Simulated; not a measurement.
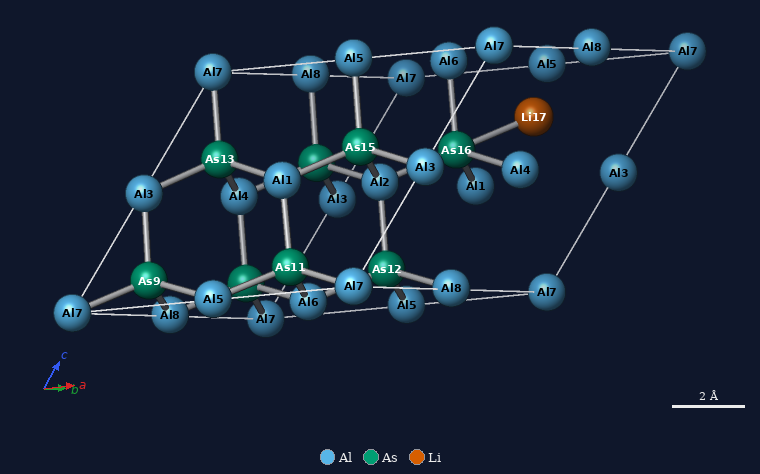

*The input geometry (ball-and-stick view of the cell of the calculation, seen at an oblique angle; atoms are numbered from 1 in the order of the input). An atom can appear more than once, as a periodic image.*

Near neighbours in the periodic cell (some may lie outside the picture): Al has 4 As at 2.44 to 2.49 Å; As has 4 Al at 2.44 Å; As has 4 Al at 2.44 to 2.49 Å and 1 Li at 2.47 Å; Li has 4 As at 2.47 Å.

**Nudged elastic band, with input and output: LiAl8As8 (part 1 of 3)**

LiAl8As8 (defect cell, 17 atoms in the cell), computed with DFT PBEsol, scalar-relativistic, plane waves, PAW, no spin polarisation.

The structure derives from a Materials Project entry. It belongs to a series of runs on one base structure; here: climbing-image band for the jump of Li by 4.01 A. Figures and captions count atoms from 1; the log counts them from 0 in places.

Log
```
Warning: neb: disabling space-group detection — the band's intermediate images generally break the endpoint symmetry, so no spatial operation reduces the k-mesh or symmetrises the density, except that a semilocal band can use its path's symmetry ahead of convergence; time reversal is kept, so that k and −k are solved as one point where they differ and the mesh holds both, and exact exchange and, on two spinor components, a DFT+U term hold to it where the run has them: on two components no moment then forms, and a state that bears one, which a typed moment (crystal.atoms[].spin; refused beside efield: under a hybrid functional) reaches, can lie lower, under hf by electronvolts; crystal.symmetry.detect: false (a key that needs symmetry detection or time reversal refuses this as the deck is read) with time_reversal: false beside it drops time reversal too
Engine: dft, x86_64-unknown-linux-gnu
Pseudopotentials: kind: paw
Pseudopotential: Al, paw, valence charge 3, recommended cutoff 420 eV (normal), Al.paw
Pseudopotential: As, paw, valence charge 15, recommended cutoff 420 eV (normal), As.paw
Pseudopotential: Li, paw, valence charge 3, recommended cutoff 420 eV (normal), Li.paw
Functional definition: PBEsol
  exchange = pbesol_x
  correlation = pbesol_c
parallel-image band execution: 4 concurrent image workers
NEB image 0
Crystal: 17 atoms, lattice volume = 365.689 Å³
Basis set: ecut = 420 eV, 7119 PW (Γ), exchange–correlation on 108×108×108 points (8 copies of the dense FFT grid, shifted against one another)
Bands: 91, of which v1, the nominal top of the filled ones, is band 74 counted from 1 (73 counted from 0)
Symmetry: 1 space group operations
k-points: 8
Non-local potential: Al, projectors of the file, l = 0: 2, l = 1: 2, l = 2: 1
Non-local potential: As, projectors of the file, l = 0: 2, l = 1: 2, l = 2: 3, l = 3: 1
Non-local potential: Li, projectors of the file, l = 0: 3, l = 1: 2, l = 2: 1
PAW form: soft (Blöchl's): semilocal exchange-correlation on the pseudo side does not see the compensation charge
PAW frozen core: Al, regenerated for the run's functional, and the local potential with it (the file was generated under x = pbe(κ = 0.804, μ = 0.2195149727645171), c = pbe(β = 0.06672455060314922))
PAW frozen core: As, regenerated for the run's functional, and the local potential with it (the file was generated under x = pbe(κ = 0.804, μ = 0.2195149727645171), c = pbe(β = 0.06672455060314922))
PAW one-centre angular grid: Al, 110 points (default); XC on 64 Gauss nodes
PAW one-centre angular grid: As, 590 points (default); XC on 64 Gauss nodes
PAW one-centre angular grid: Li, 110 points (default); XC on 64 Gauss nodes
Initial density: superposition of atomic densities (neutral atoms: chi_scale 0, normalization atom), corrected by the library's trained network
Initial wavefunctions: pseudopotential atomic-orbital guess
Functional: x = pbesol(κ = 0.804, μ = 0.12345679012345678), c = pbesol(β = 0.046)
SCF iter   1: F=—  HF=-42909.576393 eV  |F-HF|=—  |Δ(HF+E_count)|=         —  Δρ=2.99e-3  dr2=6.39e-2  ethr=1.77e-3  ⟨swp⟩=7.2  Hψ=2894  notcnv=0
preconditioner: auto → Resta (q_TF=auto, 2.344 Å⁻¹)  ε∞=4.4  [insulator: Δε(μ)=0.180 eV  Ē_g=8.494 eV  σ=0.020 eV  W_gap=1.00  n_scr=64 (ndim 8)  ℏωp=15.7 eV  f_vac=0.002  D(μ)=0.00/eV (n_scr^D=0)  ε∞_Penn≈4.4]
SCF iter   2: F=—  HF=-42909.563541 eV  |F-HF|=—  |Δ(HF+E_count)|=   1.29e-2  Δρ=1.88e-3  dr2=2.35e-2  ethr=4.35e-5  ⟨swp⟩=2.4  Hψ=929  notcnv=0  defer=77
SCF iter   3: F=—  HF=-42909.561449 eV  |F-HF|=—  |Δ(HF+E_count)|=   2.09e-3  Δρ=5.11e-4  dr2=2.04e-3  ethr=1.60e-5  ⟨swp⟩=2.4  Hψ=1018  notcnv=0  defer=77
SCF iter   4: F=—  HF=-42909.561170 eV  |F-HF|=—  |Δ(HF+E_count)|=   2.78e-4  Δρ=1.95e-4  dr2=2.04e-4  ethr=1.39e-6  ⟨swp⟩=2.0  Hψ=1071  notcnv=0  defer=77
SCF iter   5: F=—  HF=-42909.561243 eV  |F-HF|=—  |Δ(HF+E_count)|=   7.21e-5  Δρ=5.34e-5  dr2=1.35e-5  ethr=1.39e-7  ⟨swp⟩=2.0  Hψ=1071  notcnv=0  defer=77
SCF iter   6: F=—  HF=-42909.561117 eV  |F-HF|=—  |Δ(HF+E_count)|=   1.25e-4  Δρ=1.67e-5  dr2=1.18e-6  ethr=9.21e-9  ⟨swp⟩=2.0  Hψ=1231  notcnv=0  defer=77
SCF iter   7: F=—  HF=-42909.561118 eV  |F-HF|=—  |Δ(HF+E_count)|=   4.32e-7  Δρ=5.49e-6  dr2=1.44e-7  ethr=8.01e-10  ⟨swp⟩=2.0  Hψ=1231  notcnv=0  defer=77
SCF iter   8: F=-42909.561118 eV  HF=-42909.561118 eV  |F-HF|=1.49e-8  |Δ(HF+E_count)|=   2.17e-8  Δρ=1.92e-6  dr2=2.16e-8  ethr=6.80e-11  ⟨swp⟩=4.0  Hψ=2180  notcnv=0
SCF 1 converged in 8 iterations: F = -42909.561118 eV  dr2 = 2.16e-8
  greatest PAW one-centre occupation: 1.000 electrons in one spin orbital (limit 2), on the Li atom at site 16 (counted from 0), in its partial waves of l = 0
NSCF: frozen V_eff on 8 k-points
NEB image 6
SCF iter   1: F=—  HF=-42909.576438 eV  |F-HF|=—  |Δ(HF+E_count)|=         —  Δρ=2.99e-3  dr2=6.39e-2  ethr=1.77e-3  ⟨swp⟩=7.2  Hψ=2885  notcnv=0  defer=1
SCF iter   2: F=—  HF=-42909.563542 eV  |F-HF|=—  |Δ(HF+E_count)|=   1.29e-2  Δρ=1.88e-3  dr2=2.35e-2  ethr=4.35e-5  ⟨swp⟩=2.4  Hψ=929  notcnv=0  defer=77
SCF iter   3: F=—  HF=-42909.561480 eV  |F-HF|=—  |Δ(HF+E_count)|=   2.06e-3  Δρ=5.18e-4  dr2=2.10e-3  ethr=1.60e-5  ⟨swp⟩=2.4  Hψ=1018  notcnv=0  defer=77
SCF iter   4: F=—  HF=-42909.561162 eV  |F-HF|=—  |Δ(HF+E_count)|=   3.19e-4  Δρ=1.96e-4  dr2=2.06e-4  ethr=1.43e-6  ⟨swp⟩=2.0  Hψ=1071  notcnv=0  defer=77
SCF iter   5: F=—  HF=-42909.561240 eV  |F-HF|=—  |Δ(HF+E_count)|=   7.83e-5  Δρ=5.23e-5  dr2=1.32e-5  ethr=1.40e-7  ⟨swp⟩=2.0  Hψ=1071  notcnv=0  defer=77
SCF iter   6: F=—  HF=-42909.561117 eV  |F-HF|=—  |Δ(HF+E_count)|=   1.23e-4  Δρ=1.68e-5  dr2=1.20e-6  ethr=8.96e-9  ⟨swp⟩=2.0  Hψ=1231  notcnv=0  defer=77
SCF iter   7: F=—  HF=-42909.561118 eV  |F-HF|=—  |Δ(HF+E_count)|=   3.91e-7  Δρ=5.57e-6  dr2=1.46e-7  ethr=8.17e-10  ⟨swp⟩=2.0  Hψ=1231  notcnv=0  defer=77
SCF iter   8: F=-42909.561118 eV  HF=-42909.561118 eV  |F-HF|=1.50e-8  |Δ(HF+E_count)|=   3.12e-8  Δρ=1.95e-6  dr2=2.25e-8  ethr=6.80e-11  ⟨swp⟩=4.0  Hψ=2181  notcnv=0
SCF 2 converged in 8 iterations: F = -42909.561118 eV  dr2 = 2.25e-8
[... from here on the iterations of each SCF are left out, up to the last one ...]
NSCF: frozen V_eff on 8 k-points
NEB end point (image 0): max|allowed force component| = 1.065e-3 eV/Å (the criterion of neb.relax_end_points is 1.000e-2)
NEB end point (image 6): max|allowed force component| = 1.064e-3 eV/Å (the criterion of neb.relax_end_points is 1.000e-2)
NEB image 1
preconditioner: auto → Resta (q_TF=auto, 2.344 Å⁻¹)  ε∞=4.4  [insulator: Δε(μ)=0.160 eV  Ē_g=8.482 eV  σ=0.020 eV  W_gap=1.00  n_scr=64 (ndim 8)  ℏωp=15.7 eV  f_vac=0.003  D(μ)=0.00/eV (n_scr^D=0)  ε∞_Penn≈4.4]
SCF 3 converged in 8 iterations: F = -42908.591139 eV  dr2 = 2.11e-8
NEB image 2
preconditioner: auto → Resta (q_TF=auto, 2.344 Å⁻¹)  ε∞=4.4  [insulator: Δε(μ)=0.149 eV  Ē_g=8.440 eV  σ=0.020 eV  W_gap=1.00  n_scr=64 (ndim 8)  ℏωp=15.7 eV  f_vac=0.003  D(μ)=0.00/eV (n_scr^D=0)  ε∞_Penn≈4.4]
SCF 4 converged in 8 iterations: F = -42904.613308 eV  dr2 = 9.21e-8
NEB image 3
preconditioner: auto → Resta (q_TF=auto, 2.344 Å⁻¹)  ε∞=4.5  [insulator: Δε(μ)=0.083 eV  Ē_g=8.392 eV  σ=0.020 eV  W_gap=1.00  n_scr=64 (ndim 8)  ℏωp=15.7 eV  f_vac=0.003  D(μ)=0.27/eV (n_scr^D=0)  ε∞_Penn≈4.5]
SCF 5 converged in 9 iterations: F = -42901.018915 eV  dr2 = 8.22e-8
NEB image 4
preconditioner: auto → Resta (q_TF=auto, 2.344 Å⁻¹)  ε∞=4.4  [insulator: Δε(μ)=0.149 eV  Ē_g=8.439 eV  σ=0.020 eV  W_gap=1.00  n_scr=64 (ndim 8)  ℏωp=15.7 eV  f_vac=0.003  D(μ)=0.00/eV (n_scr^D=0)  ε∞_Penn≈4.4]
SCF 6 converged in 8 iterations: F = -42904.609031 eV  dr2 = 9.11e-8
NEB image 5
SCF 7 converged in 8 iterations: F = -42908.589343 eV  dr2 = 2.14e-8
NEB iter   1: max|band force component| = 2.221e1 eV/Å  barrier→ = 8.5422 eV  barrier← = 8.5422 eV  Δτ_max = 0.1957 Å  (57 SCF iters)
NEB image 1
Initial density: handed on by an earlier stage of this run
Initial wavefunctions: those handed on with the density
preconditioner: auto → Resta (q_TF=auto, 2.344 Å⁻¹)  ε∞=4.4  [insulator: Δε(μ)=0.144 eV  Ē_g=8.504 eV  σ=0.020 eV  W_gap=1.00  n_scr=64 (ndim 8)  ℏωp=15.7 eV  f_vac=0.001  D(μ)=0.00/eV (n_scr^D=0)  ε∞_Penn≈4.4]
SCF 8 converged in 7 iterations: F = -42908.991861 eV  dr2 = 5.85e-8
NEB image 2
preconditioner: auto → Kerker (q_TF=auto, 2.344 Å⁻¹)  [metal: Δε(μ)=0.016 eV  Ē_g=8.473 eV  σ=0.020 eV  W_gap=0.42  n_scr=64 (ndim 8)  ℏωp=15.7 eV  f_vac=0.001  D(μ)=12.08/eV (n_scr^D=88)]
SCF 9 converged in 10 iterations: F = -42906.670370 eV  dr2 = 2.06e-8
NEB image 3
preconditioner: auto → Resta (q_TF=auto, 2.344 Å⁻¹)  ε∞=4.4  [insulator: Δε(μ)=0.304 eV  Ē_g=8.451 eV  σ=0.020 eV  W_gap=0.61  n_scr=64 (ndim 8)  ℏωp=15.7 eV  f_vac=0.001  D(μ)=18.99/eV (n_scr^D=168)  ε∞_Penn≈4.4]
SCF 10 converged in 8 iterations: F = -42904.310187 eV  dr2 = 1.87e-8
NEB image 4
preconditioner: auto → Kerker (q_TF=auto, 2.344 Å⁻¹)  [metal: Δε(μ)=0.015 eV  Ē_g=8.473 eV  σ=0.020 eV  W_gap=0.41  n_scr=64 (ndim 8)  ℏωp=15.7 eV  f_vac=0.001  D(μ)=12.20/eV (n_scr^D=88)]
SCF 11 converged in 10 iterations: F = -42906.667421 eV  dr2 = 2.05e-8
NEB image 5
SCF 12 converged in 7 iterations: F = -42908.990349 eV  dr2 = 5.83e-8
NEB iter   2: max|band force component| = 1.499e1 eV/Å  barrier→ = 5.2509 eV  barrier← = 5.2509 eV  Δτ_max = 0.1959 Å  (42 SCF iters)
[... from here on the SCF iterations and repeated set-up lines of each step are left out, up to the last step ...]
NEB image 1
SCF 13 converged in 7 iterations: F = -42909.168361 eV  dr2 = 2.04e-8
NEB image 2
SCF 14 converged in 8 iterations: F = -42908.128498 eV  dr2 = 1.24e-8
NEB image 3
SCF 15 converged in 9 iterations: F = -42907.068061 eV  dr2 = 6.32e-9
NEB image 4
SCF 16 converged in 8 iterations: F = -42908.126711 eV  dr2 = 1.25e-8
NEB image 5
SCF 17 converged in 7 iterations: F = -42909.166971 eV  dr2 = 2.09e-8
NEB iter   3: max|band force component| = 6.845e0 eV/Å  barrier→ = 2.4931 eV  barrier← = 2.4931 eV  Δτ_max = 0.1961 Å  (39 SCF iters)
NEB image 1
SCF 18 converged in 7 iterations: F = -42909.206651 eV  dr2 = 8.87e-9
NEB image 2
SCF 19 converged in 8 iterations: F = -42908.656955 eV  dr2 = 8.00e-9
NEB image 3
SCF 20 converged in 8 iterations: F = -42908.099756 eV  dr2 = 1.94e-8
NEB image 4
SCF 21 converged in 8 iterations: F = -42908.656068 eV  dr2 = 8.06e-9
NEB image 5
SCF 22 converged in 7 iterations: F = -42909.205267 eV  dr2 = 9.04e-9
NEB iter   4: max|band force component| = 3.718e0 eV/Å  barrier→ = 1.4614 eV  barrier← = 1.4614 eV  Δτ_max = 0.1940 Å  (38 SCF iters)
NEB image 1
SCF 23 converged in 6 iterations: F = -42909.213507 eV  dr2 = 4.47e-8
NEB image 2
SCF 24 converged in 7 iterations: F = -42908.859951 eV  dr2 = 2.96e-8
NEB image 3
SCF 25 converged in 9 iterations: F = -42908.711274 eV  dr2 = 1.94e-8
NEB image 4
SCF 26 converged in 7 iterations: F = -42908.859858 eV  dr2 = 3.03e-8
NEB image 5
SCF 27 converged in 6 iterations: F = -42909.212138 eV  dr2 = 4.42e-8
NEB iter   5: max|band force component| = 1.768e0 eV/Å  barrier→ = 0.8498 eV  barrier← = 0.8498 eV  Δτ_max = 0.1972 Å  (35 SCF iters)
NEB image 1
SCF 28 converged in 6 iterations: F = -42909.195617 eV  dr2 = 1.60e-8
NEB image 2
SCF 29 converged in 7 iterations: F = -42908.909792 eV  dr2 = 1.19e-8
NEB image 3
SCF 30 converged in 7 iterations: F = -42908.922758 eV  dr2 = 7.65e-8
NEB image 4
SCF 31 converged in 7 iterations: F = -42908.909945 eV  dr2 = 1.19e-8
NEB image 5
SCF 32 converged in 6 iterations: F = -42909.194300 eV  dr2 = 1.59e-8
NEB iter   6: max|band force component| = 9.027e-1 eV/Å  barrier→ = 0.6513 eV  barrier← = 0.6513 eV  Δτ_max = 0.0877 Å  (33 SCF iters)
NEB image 1
SCF 33 converged in 5 iterations: F = -42909.186327 eV  dr2 = 8.49e-8
NEB image 2
SCF 34 converged in 6 iterations: F = -42908.918870 eV  dr2 = 4.62e-8
NEB image 3
SCF 35 converged in 7 iterations: F = -42908.990270 eV  dr2 = 1.13e-8
NEB image 4
SCF 36 converged in 6 iterations: F = -42908.919138 eV  dr2 = 4.51e-8
NEB image 5
SCF 37 converged in 5 iterations: F = -42909.185020 eV  dr2 = 8.74e-8
NEB iter   7: max|band force component| = 4.612e-1 eV/Å  barrier→ = 0.6422 eV  barrier← = 0.6422 eV  CI = image 2  Δτ_max = 0.1963 Å  (29 SCF iters)
NEB image 1
SCF 38 converged in 6 iterations: F = -42909.248738 eV  dr2 = 7.54e-8
NEB image 2
SCF 39 converged in 7 iterations: F = -42908.911992 eV  dr2 = 1.18e-8
NEB image 3
SCF 40 converged in 8 iterations: F = -42908.939130 eV  dr2 = 7.18e-8
NEB image 4
SCF 41 converged in 7 iterations: F = -42908.940542 eV  dr2 = 2.39e-8
NEB image 5
SCF 42 converged in 7 iterations: F = -42909.111578 eV  dr2 = 4.86e-9
NEB iter   8: max|band force component| = 9.235e-1 eV/Å  barrier→ = 0.6491 eV  barrier← = 0.6491 eV  CI = image 2  Δτ_max = 0.1020 Å  (35 SCF iters)
NEB image 1
SCF 43 converged in 5 iterations: F = -42909.232517 eV  dr2 = 9.16e-8
NEB image 2
SCF 44 converged in 6 iterations: F = -42908.912613 eV  dr2 = 2.69e-8
NEB image 3
SCF 45 converged in 8 iterations: F = -42908.926791 eV  dr2 = 3.72e-8
NEB image 4
SCF 46 converged in 6 iterations: F = -42908.940693 eV  dr2 = 2.38e-8
NEB image 5
SCF 47 converged in 6 iterations: F = -42909.130561 eV  dr2 = 8.99e-9
NEB iter   9: max|band force component| = 4.971e-1 eV/Å  barrier→ = 0.6485 eV  barrier← = 0.6485 eV  CI = image 2  Δτ_max = 0.0991 Å  (31 SCF iters)
NEB image 1
SCF 48 converged in 4 iterations: F = -42909.234674 eV  dr2 = 2.87e-8
NEB image 2
SCF 49 converged in 5 iterations: F = -42908.912713 eV  dr2 = 9.40e-9
NEB image 3
SCF 50 converged in 8 iterations: F = -42908.996135 eV  dr2 = 7.41e-8
```

Timing: a run of the PBEsol path search behind this (17 atoms in its input) took 1.7 min (wall time) on 4 threads of AMD EPYC 9R45 (Zen 5), with a peak memory of 2.1 GiB. Command: `dft run input.yaml --threads 4 --pin off --max-ram 8192MiB --backend cpu --events-out ev --progress --plain --runs-dir out`. The host was shared, and the program was a development build.
